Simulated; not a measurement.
# Ga₆P₆H (cell charge −1, with a compensating background) (cell with a defect): what the fields show

```xyz
13
Lattice="0.0000 0.0000 6.3938 -5.8216 -3.3611 0.0000 5.8216 -3.3611 0.0000" Properties=species:S:1:pos:R:3 pbc="T T T"
Ga   -0.0502   -2.1520    3.0431
Ga    3.9341   -2.3308    3.0430
Ga   -4.3785   -2.5293    3.2804
Ga   -1.8345   -1.0606    6.3457
Ga   -3.8220   -4.4502    6.2671
Ga    0.0579   -4.4481    6.2671
P     0.0584   -2.2101    5.4400
P    -1.8836   -5.5688    5.4399
P    -3.7747   -2.1807    5.5376
P    -2.0673   -1.1950    2.3018
P     1.9665   -1.2141    2.2353
P    -0.0671   -4.4143    2.2353
H    -5.7144   -3.3003    3.9987
```

Theory: DFT PBE, scalar-relativistic, plane waves, PAW.

Core electrons are frozen (PAW), and the valence fields are smoothed inside the atomic spheres.

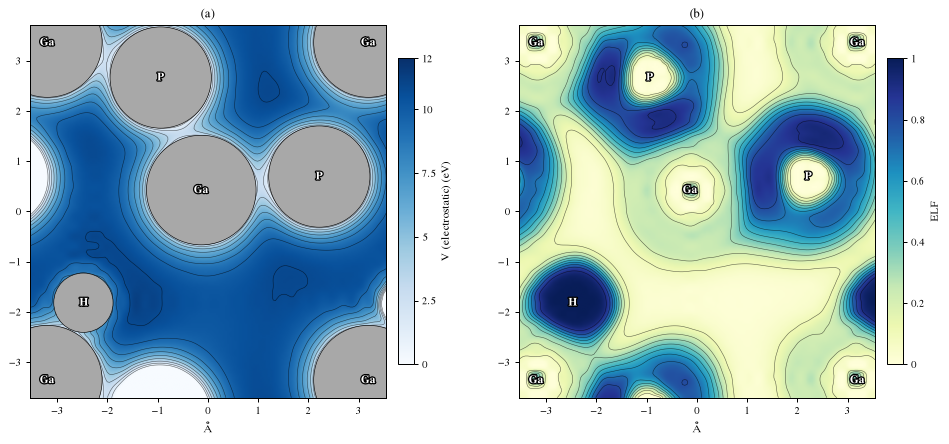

Figure 1. (a) electrostatic potential (local pseudopotential plus Hartree) felt by an electron; (b) electron localisation function on the (001) plane of the calculation cell. Grey discs cover the atomic cores in the potential map.

### What do the fields say about this system?

Atoms in the plane: Ga, P and H.
Ga–H (1.70 Å): the ELF climbs to about 1 towards the hydrogen.
Ga–P (2.36 Å): the ELF peaks at about 0.90 in the valence shell of P, 0.8 Å from its nucleus, and is about 0.75 at the midpoint.
Ga–P (2.38 Å): the ELF peaks at about 0.90 in the valence shell of P, 0.8 Å from its nucleus, and is about 0.75 at the midpoint.
Outside the cores the potential energy rises away from the atoms and is highest about 1.0 Å from the nearest atoms; its zero is arbitrary.

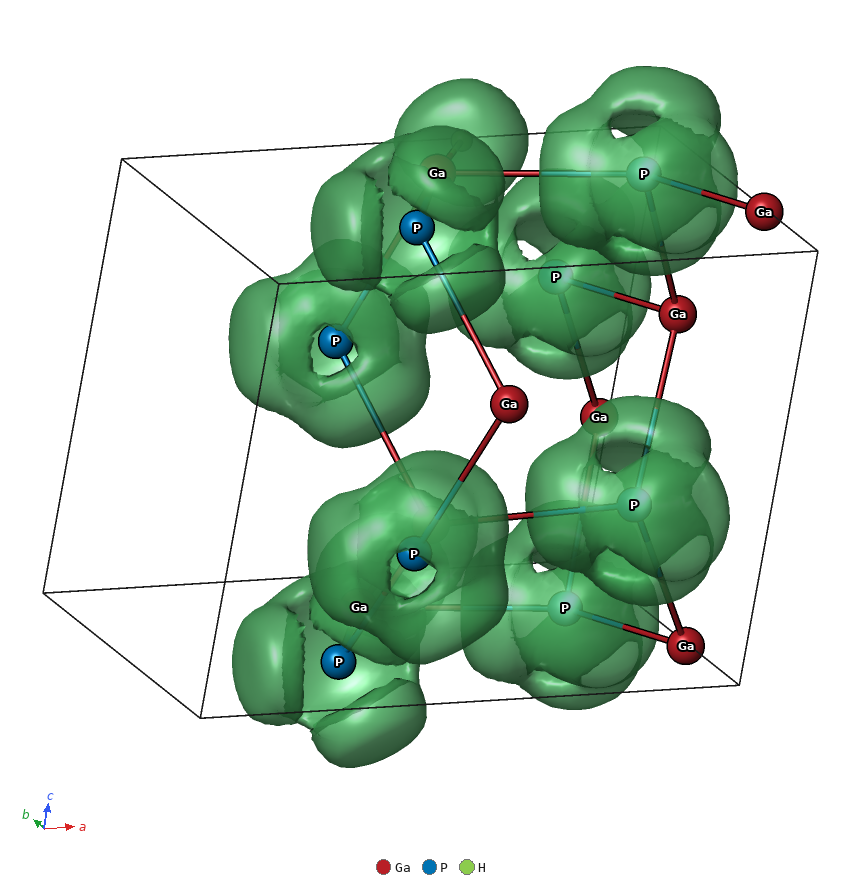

Figure 2. Isosurface of the electron localisation function at 0.75 (green), seen slightly off an axis. Only the valence region is drawn (cores and ρ < 0.01 e/Å³ removed). Sticks mark near contacts.

### Where are the electrons localised?

The ELF exceeds this value in one region around a hydrogen nucleus and six regions on P in which the atom's valence shell and bonds are merged, counted in one cell of 13 atoms. Regions shared between cells count once. Profiles from the grid: Ga–P (2.35 Å): the ELF peaks at about 0.90 in the valence shell of P, 0.9 Å from its nucleus, and is about 0.75 at the midpoint.

### Metal or insulator at this level of theory?

It is gapped, with a Kohn–Sham gap of 1.4 eV at the computed k-points, an upper bound to the gap of this method.

A run of the PBE relaxation behind this (13 atoms in its input) took 51 s of wall time on 4 threads of Arm Neoverse V2, with a peak memory of 0.69 GiB. Command: `dft run input.yaml --threads 4 --pin off --max-ram 8192MiB --backend cpu --events-out ev --progress --plain --runs-dir out`. The host was shared with other jobs. The program was a development build.
